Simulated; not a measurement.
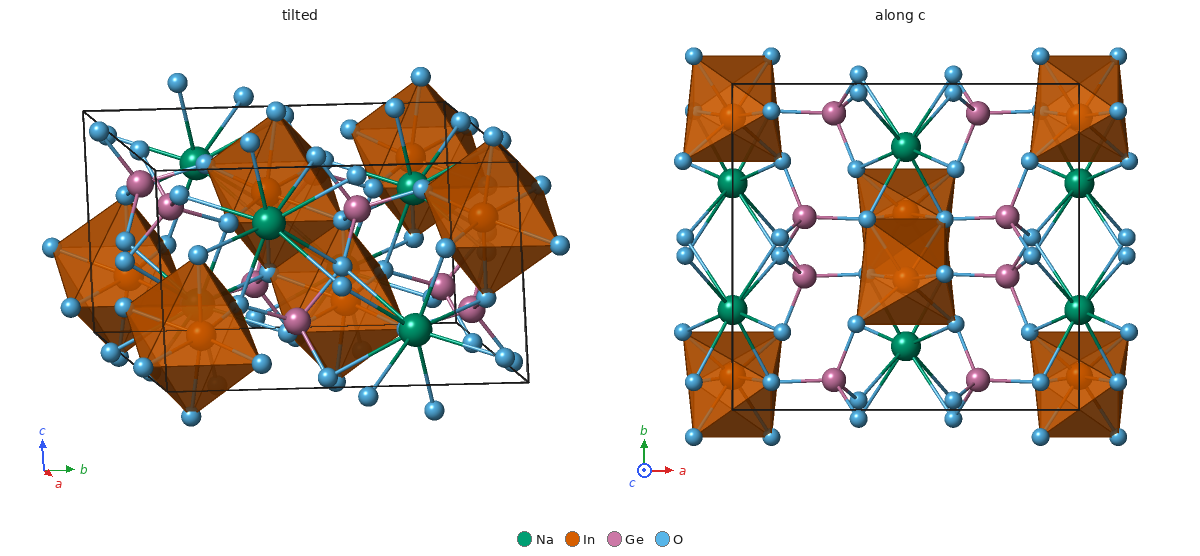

An orthographic polyhedral view of the structure, slightly off an axis and along the c axis. Thin lines show the conventional unit cell, with boundary atoms drawn in all their periodic places. Some neighbours outside the box are added.

Cell: a = 10.22 Å, b = 9.18 Å, c = 5.59 Å, α = 90.00°, β = 107.13°, γ = 90.00°.

The composition is NaInGe2O6.

**Which Bravais lattice does it have?**

Base-centred monoclinic.

**To which atoms is each Ge bonded?**

Four O in a tetrahedral arrangement at about 1.7 to 1.8 Å.

**What are the polyhedra, and do they share corners, edges or faces?**

The polyhedra are InO6 octahedra; they share edges.

The structure comes from a measured structure from the Crystallography Open Database. The atoms were relaxed in a fixed cell with DFT, PBE, plane-wave PAW, scalar-relativistic.

At this level of theory the cell isn't at rest (compressed, at 4 GPa), so its distances can differ from those at equilibrium, the more so the softer the solid.

Timing: the run behind this (20 atoms in its input) took 6.1 min of wall time on one thread of Arm Neoverse V2. The command was `dft run input.yaml --threads 1 --pin off --max-ram 3072MiB --backend cpu --events-out ev --progress --plain --runs-dir out`. The host was shared, so the time is rough. The program was a development build.
